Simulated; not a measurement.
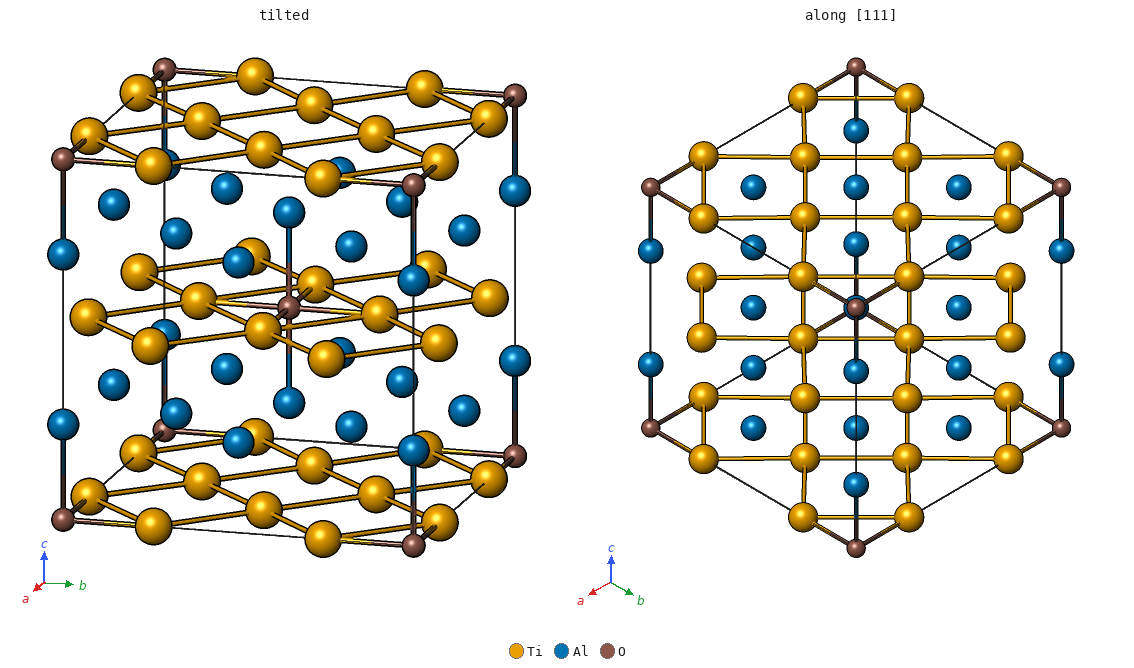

A ball-and-stick rendering, viewed slightly off an axis and along [111]. Atoms at the boundary of the conventional unit cell (the box) are drawn once for each face, edge or corner they touch. Cell: a = 7.981 Å, b = 7.981 Å, c = 8.157 Å, α = 90.00°, β = 90.00°, γ = 90.00°.

Characterise what is shown.

Chemical formula Ti$_{8}$Al$_{8}$O. It takes space group I4/mmm (No. 139) on a body-centred tetragonal lattice. Content of the cell: 16 Ti, 16 Al, 2 O (Z = 2).

The model was built from a structure listed in the Materials Project, repeated into a supercell with a point defect put in. The atoms were relaxed in a fixed cell with DFT PBE, scalar-relativistic, plane waves, PAW.

The PBE relaxation behind this (17 atoms in its input) needed 75 s of wall time on 4 threads of Intel Xeon at 2.5 GHz (Skylake/Cascade Lake), with a peak memory of 1.1 GiB. The host was shared, so the time is rough. The program was a development build.
